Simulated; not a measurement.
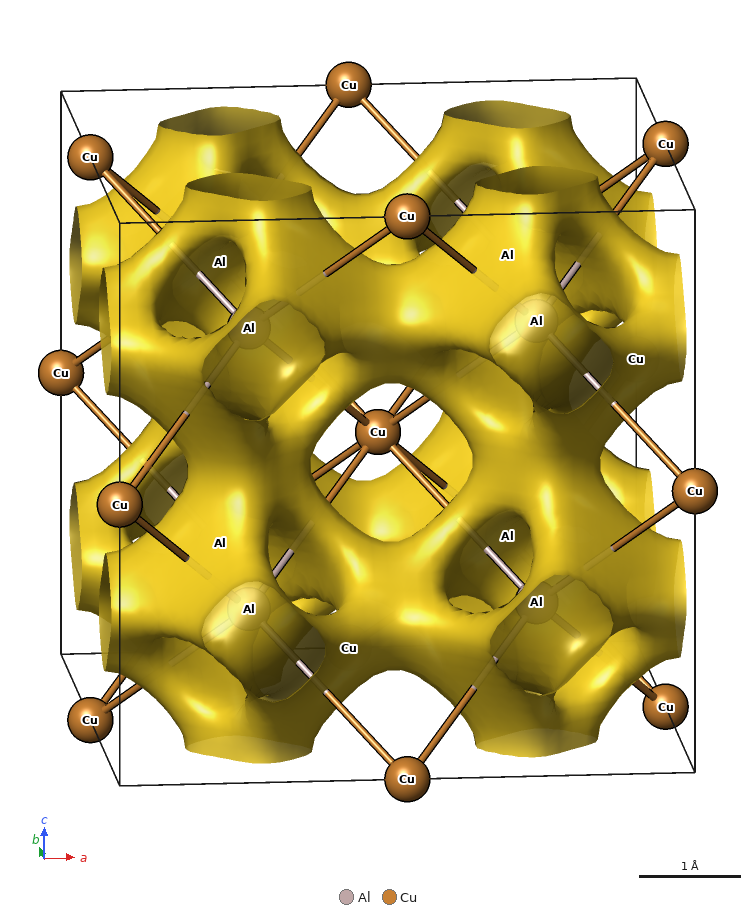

*Al2Cu. Isosurface of the ELF at 0.55 (yellow), seen at an oblique angle. Core shells and regions of very low density are left out. Sticks mark near contacts.*

Space group Fm-3m (the run itself found I4/mmm); a cell that goes back to a database of computed crystals (as listed there, or changed since), not necessarily the ambient phase; computed without spin polarisation.

The calculation used DFT PBEsol, scalar-relativistic, plane waves, PAW.

Core electrons are frozen (PAW), and the valence fields are smoothed inside the atomic spheres.

### Where are the electrons localised?

The surface consists of one network that runs through the whole crystal, counted in one cell of 12 atoms. Regions shared between cells count once. Along the contacts the grid gives the following. Al–Cu (2.48 Å): the ELF peaks at about 0.70 between the atoms.

### Does the calculation make it a metal, or give it a gap?

It is metallic or semimetallic at this level of theory: no gap opens.

Cost: a run of the PBEsol single point behind this (3 atoms in its input) took 15 s of wall time on one thread of Arm Neoverse N1, with a peak memory of 0.39 GiB. The host was shared, so the time is rough. The program was a development build.
